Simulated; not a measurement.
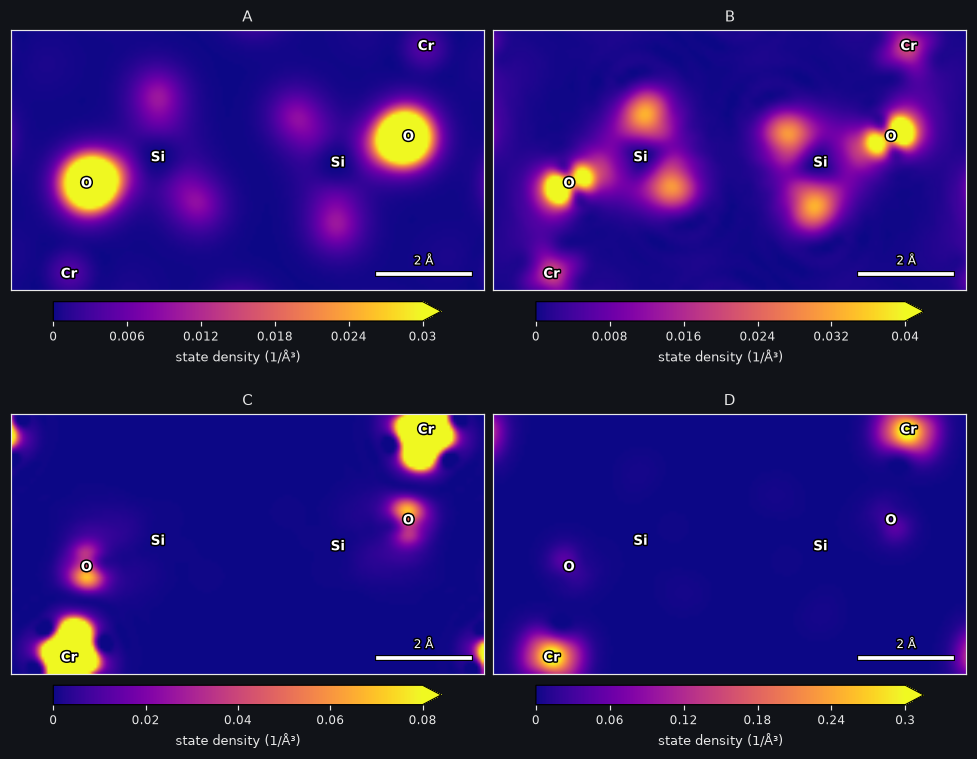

LiCrSi2O6: densities of the states in four energy windows, on the (010) plane of the conventional cell.

Space group C2/c; not relaxed (largest force 0.4 eV/Å); the calculation finds a residual pressure of about 8 GPa at this fixed cell; spin-polarised. Net moment 6.0 μB in the 20-atom cell of the calculation; other magnetic orders weren't tried. Effective Hubbard U: 3.7 eV on Cr d.

The calculation used an electronic-structure code, DFT PBE+U, scalar-relativistic, plane waves, PAW.

In a PAW calculation such maps are meaningful between the atoms, not at the nuclei.

**Match the panels to the energy ranges (zero at the valence-band maximum): −20.1 to −17.0 eV, −9.0 to −6.0 eV, −0.6 to 0.0 eV and +3.2 to +4.1 eV.**

Panel A: −20.1 to −17.0 eV, a separate group of bands (semicore or deep states), mainly O 2s (75 %) and Si 3p (10 %).
Panel B: −9.0 to −6.0 eV, the lower third of the upper valence band, mainly O 2p (70 %), Si 3s (10 %) and Si 3p (10 %).
Panel C: +3.2 to +4.1 eV, a separate group of bands, mainly Cr 3d (70 %) and O 2p (20 %).
Panel D: −0.6 to 0.0 eV, the top of the valence band, mainly O 2p (60 %) and Cr 3d (35 %).
The characters are Löwdin shares on a minimal set of atomic orbitals.

The run took 53 s on 4 threads of Arm Neoverse N1, with other jobs on the host, peak memory 1.5 GiB.
